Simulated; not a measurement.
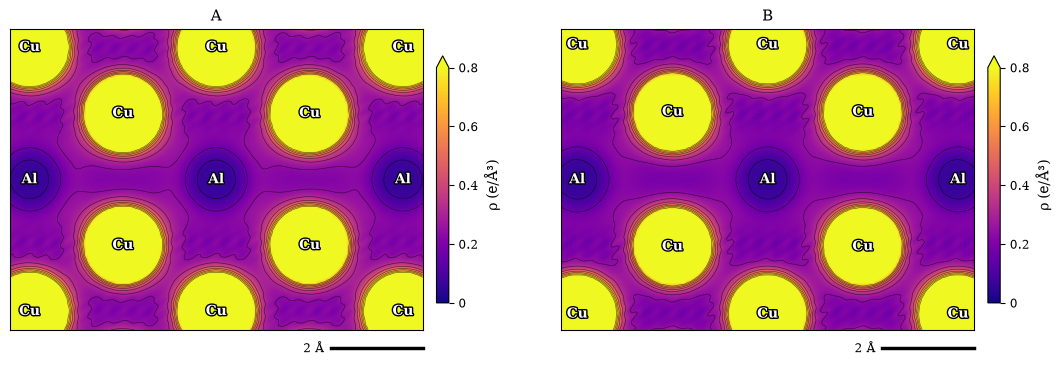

AlCu3. The valence charge density (pseudo) of two cells that differ in size, on the (101̄) plane of each (indices in the axes of the calculation cell), at one length scale and on one colour scale: B has 12.7 Å³ an atom and A 12.0.

All numbers below come from DFT PBEsol, scalar-relativistic, plane waves, PAW.

In a PAW calculation such maps are meaningful between the atoms, not at the nuclei.

The larger cell:

```yaml
crystal:
  lattice:
    - [0.00000, 2.94002, 2.94002]
    - [2.94002, 0.00000, 2.94002]
    - [2.94002, 2.94002, 0.00000]
  atoms:
    - { symbol: Al, position: [0.00000, 0.00000, 0.00000] }
    - { symbol: Cu, position: [0.50000, 0.50000, 0.50000] }
    - { symbol: Cu, position: [0.25000, 0.25000, 0.25000] }
    - { symbol: Cu, position: [0.75000, 0.75000, 0.75000] }
```

The smaller cell: a = 4.078 Å, b = 4.078 Å, c = 4.078 Å, α = 60.00°, β = 60.00°, γ = 60.00°.

> What does the compression do to the bonding and the properties?

From the larger cell to the smaller, the shortest Al–Cu contact goes from 2.55 to 2.50 Å, and the density at its midpoint from 0.27 to 0.29 e/Å³; Cu–Cu goes from 2.55 to 2.50 Å, and the density at its midpoint from 0.27 to 0.3 e/Å³; the pressure goes from −8 to 0.0 GPa.

Wall time of the runs with 4 atoms in the input: PBEsol single point, 7.8 s on one thread of Arm Neoverse V2; PBEsol cell relaxation, 35 s on one thread of AMD EPYC 7R43 (Zen 3). Each time covers all that its run computed. The hosts were shared, so the times are rough. The program was a development build.
